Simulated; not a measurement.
RhCl3. A set of calculations on one system.

Space group C2/m; not relaxed (largest force 0.5 eV/Å); the calculation finds a residual pressure of about 3 GPa at this fixed cell.

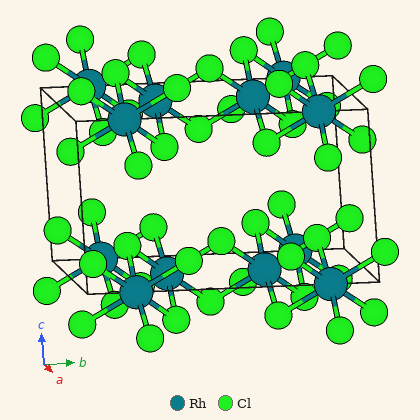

The conventional cell.

Input

```
crystal:
  lattice:
    - [2.975, -5.15, 0.0]
    - [2.975, 5.15, 0.0]
    - [-1.9830658798, 0.0, 5.6945895125]
  atoms:
    - { symbol: Rh, position: [0.833, 0.167, 0.0] }
    - { symbol: Rh, position: [0.167, 0.833, 0.0] }
    - { symbol: Cl, position: [0.226, 0.226, 0.219] }
    - { symbol: Cl, position: [0.774, 0.774, 0.781] }
    - { symbol: Cl, position: [0.075, 0.425, 0.781] }
    - { symbol: Cl, position: [0.575, 0.925, 0.219] }
    - { symbol: Cl, position: [0.925, 0.575, 0.219] }
    - { symbol: Cl, position: [0.425, 0.075, 0.781] }
basis:
  ecutwfc: 420
  fft_grid_basis: typed
kpoints:
  mp_grid: { grid: [6, 6, 6] }
hamiltonian:
  xc: pbesol
  pseudopotentials: { kind: paw }
scf:
  occupations: { method: gaussian, width: 0.05 }
output:
  forces: true
  stress: true
  eigenvalues: true
  bader: true
  write_density: true
  volumetric_format: npy
  elf: true
```

Command:

```sh
dft run input.yaml --threads 2 --pin off --max-ram 4096MiB --backend cpu --events-out ev --progress --plain --runs-dir out
```

The picture shows the conventional cell (a = 5.95 Å, b = 10.30 Å, c = 6.03 Å, α = 90.00°, β = 109.20°, γ = 90.00°).

All numbers below come from DFT PBEsol, scalar-relativistic, plane waves, PAW.

Core electrons are frozen (PAW), so the maps are meaningful between the atoms, not at the nuclei.

### 1. Bonding charge

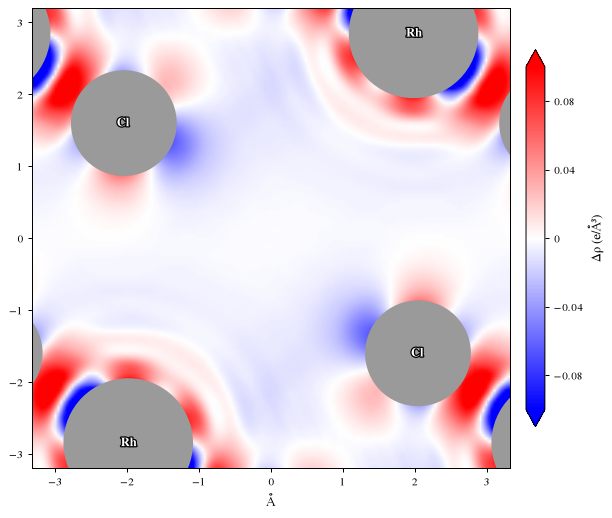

Density of the crystal less the sum of free-atom densities: a map on the (010) plane of the conventional cell, with grey discs over the atomic cores. Cores are masked to 0.9 Å (Rh) and 0.7 Å (Cl).

Question: Where does charge go when the atoms form this crystal?

Answer: Cl–Rh (2.29 Å): Δρ is +0.05 e/Å³ at the midpoint, with a peak of 0.13 e/Å³ 1.0 Å from Cl: charge gathers in the bond, as in covalent bonding.
- Rh–Rh (3.43 Å): Δρ is about zero at the midpoint (this contact isn't in the plane drawn).
- Over the whole cell, outside the masked cores, the largest gain, 0.13 e/Å³, lies 1.0 Å from a chlorine nucleus and 1.3 Å from a rhodium one, and the largest loss lies at the edge of the masked core of Rh.
- The rearranged charge, half the integral of |Δρ|, is about 0.24 e an atom.
- Bader charges: Rh +0.87 and Cl −0.29 e.

### 2. States by energy

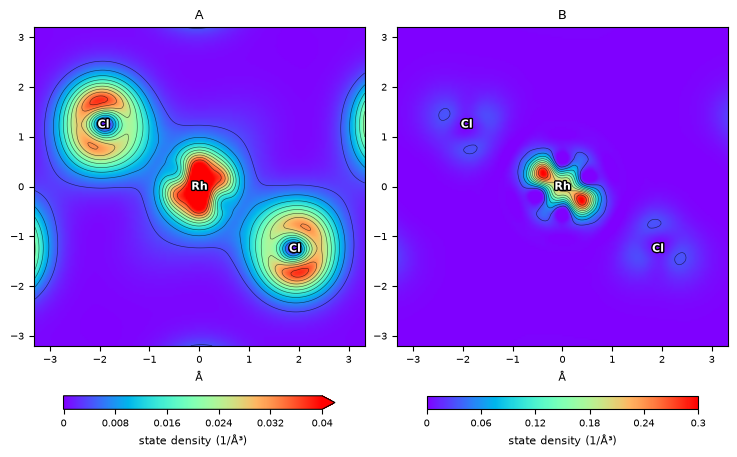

RhCl3: densities of the states in two energy windows, on the (010) plane of the conventional cell.

Question: The windows, about the valence-band maximum, are −4.0 to −2.0 eV and +1.5 to +2.3 eV. Which panel shows which?

Answer: Panel A: −4.0 to −2.0 eV, the middle third of the upper valence band, mainly Cl 3p (80 %) and Rh 4d (20 %).
Panel B: +1.5 to +2.3 eV, a separate group of bands, mainly Rh 4d (50 %) and Cl 3p (45 %).
The characters are Löwdin shares on a minimal set of atomic orbitals.

### 3. Another level of theory

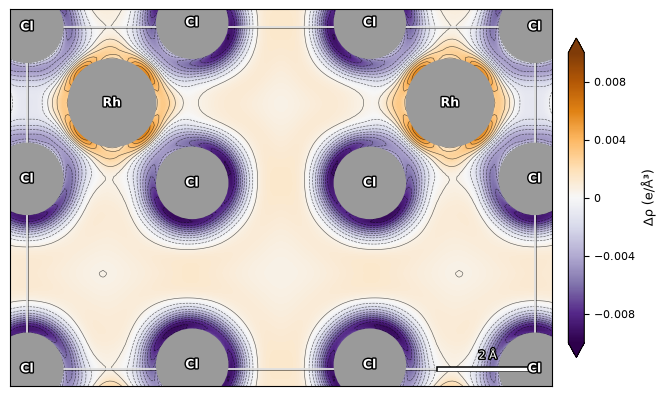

RhCl3: difference of two self-consistent densities at the same geometry, ρ(LDA) − ρ(PBEsol), on the (101̄) plane of the conventional cell. Grey discs cover the cores, where the PAW densities can't be compared. Cores are masked to 0.9 Å (Rh) and 0.7 Å (Cl).

Both runs: unnamed code, scalar-relativistic, plane waves and PAW, same cutoff, k-points and PAW files (made with PBE).

Question: How does the change of level move the electrons?

Answer: Against PBEsol, and outside the masked cores, the largest gain lies at the edge of the masked core of Rh, and the largest loss lies at the edge of the masked core of Cl. Bader charges are Rh +0.87 and Cl −0.29 e with PBEsol and Rh +0.84 and Cl −0.28 e with LDA. At this volume the pressure is 3 GPa with PBEsol and 0 GPa with LDA. The gap on the mesh is 1.52 eV with PBEsol and 1.46 eV with LDA.

### 4. Putting it together

Charge passes from Rh (Pauling electronegativity 2.28) to Cl (3.16), the direction that the scale predicts; the Bader charges fall short of whole formal charges, as they usually do.

Run times: 3 timed runs behind this (inputs of 8 atoms) needed 52 to 84 s of wall time each, on 2 threads of Arm Neoverse N1. The hosts were shared, and the program was a development build.
